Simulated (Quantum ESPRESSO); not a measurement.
# Energy of Ge along an even scaling of the cell

System: Ge (Fmmm, 4 atoms in the cell).
Method: Kohn-Sham DFT of a periodic cell, LDA, GBRV 1.5 LDA, no spin polarisation (Quantum ESPRESSO 7.5).

The 7 runs differ only in the geometry, by an even scaling of the cell at fixed fractional positions. The structure derives from a Materials Project entry.

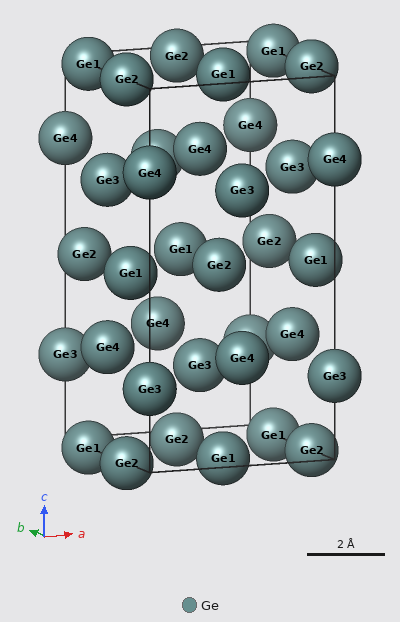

Figure 1. The structure of run 4 (spheres-only view of the cell 4 times as large as that of the calculation, set on its symmetry axes, seen slightly off an axis; atoms are numbered from 1 in the order of the input). An atom can appear more than once, as a periodic image.

## Input of run 4
```
&CONTROL
  calculation = 'scf'
  prefix = 'pwscf'
  outdir = './tmp'
  pseudo_dir = './pseudo'
  tstress = .true.
  disk_io = 'nowf'
/
&SYSTEM
  ibrav = 0
  nat = 4
  ntyp = 1
  ecutwfc = 45
  ecutrho = 360
  nbnd = 38
  occupations = 'smearing'
  smearing = 'fd'
  degauss = 0.00367493
/
&ELECTRONS
  conv_thr = 8d-10
  electron_maxstep = 120
  mixing_beta = 0.5
/
ATOMIC_SPECIES
Ge    72.6300 ge_lda_v1.4.uspp.F.UPF
CELL_PARAMETERS angstrom
   0.0000000000    2.8857400000    5.1156650000
   2.6304970000    0.0000000000    5.1156650000
   2.6304970000    2.8857400000    0.0000000000
ATOMIC_POSITIONS crystal
Ge     0.7264900000    0.2735100000    0.7264900000
Ge     0.2735100000    0.7264900000    0.2735100000
Ge     0.2181330000    0.2181330000    0.7818670000
Ge     0.7818670000    0.7818670000    0.2181330000
K_POINTS automatic
7 7 7 0 0 0
```

Command:
```bash
OMP_NUM_THREADS=1 mpirun -n 2 pw.x -nk 2 -in pw.in > pw.out
```

Lattice vectors (Å) and fractional positions of run 4:
```
   0.000000    2.885740    5.115665
   2.630497    0.000000    5.115665
   2.630497    2.885740    0.000000
Ge  0.726490  0.273510  0.726490
Ge  0.273510  0.726490  0.273510
Ge  0.218133  0.218133  0.781867
Ge  0.781867  0.781867  0.218133
```

Run 3 differs from it as follows:
```diff
-   0.0000000000    2.8857400000    5.1156650000
-   2.6304970000    0.0000000000    5.1156650000
-   2.6304970000    2.8857400000    0.0000000000
+   0.0000000000    2.8663720339    5.0813306433
+   2.6128421258    0.0000000000    5.0813306433
+   2.6128421258    2.8663720339    0.0000000000
```

## Results, with one run withheld

```tsv
run	volume per atom (Å³)	free energy per atom, from the lowest run given (meV)	pressure (GPa)
1	18.251	0.00	−1.26
2	18.640	4.42	−2.80
3	19.028	?	?
4	19.416	23.42	−5.37
5	19.805	37.26	−6.45
6	20.193	53.61	−7.42
7	20.581	72.19	−8.29
```

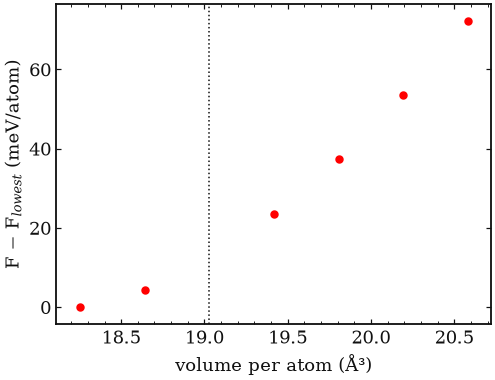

Figure 2. Free energy per atom of the runs given; the dotted line marks run 3.

What should run 3 give?

A cubic polynomial in V^(−2/3) (the Birch–Murnaghan form), fitted to the 6 runs given, misses them by at most 0.02 meV per atom. With x = V^(−2/3) − 0.13826 Å⁻², it reads F = 24.556 − 6932.9 x + 4.711e+05 x² + 3.4691e+05 x³ (meV per atom). At run 3 it gives 12.35 meV per atom, and the run itself gives 12.35. The slope of the fit gives a pressure −dF/dV of −3.94 GPa there, and the run prints −4.16 GPa. The two needn't agree exactly: the fit is approximate, and the printed stress is taken on a finite basis. The fit has no minimum inside this range.

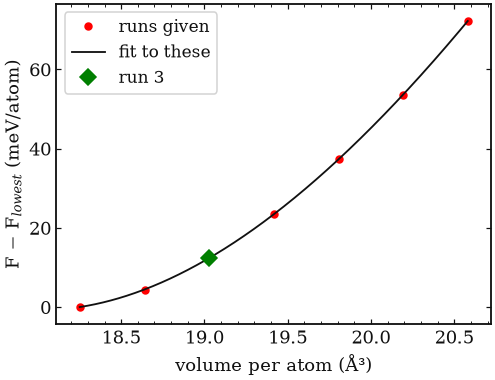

Figure 3. The fit and the withheld run.

## Some lines of the output (run 3)
```
[...]
     unit-cell volume          =     513.6293 (a.u.)^3
     number of k points=    64  Fermi-Dirac smearing, width (Ry)=  0.0037
     total energy              =    -852.28415279 Ry
     total energy              =    -852.28491715 Ry
     total energy              =    -852.28510453 Ry
     total energy              =    -852.28534778 Ry
     total energy              =    -852.28535319 Ry
     total energy              =    -852.28535337 Ry
     total energy              =    -852.28535338 Ry
     the Fermi energy is    10.2895 ev
!    total energy              =    -852.28535338 Ry
     The total energy is F=E-TS. E is the sum of the following terms:
     Computing stress (Cartesian axis) and pressure
          total   stress  (Ry/bohr**3)                   (kbar)     P=      -41.58
```

Timing: 7 timed runs behind this (LDA single point; inputs of 4 atoms) took 20 to 24 s of wall time each (median 22 s), on 2 MPI ranks of AMD EPYC 9R45 (Zen 5). The hosts were shared, so the times are rough.
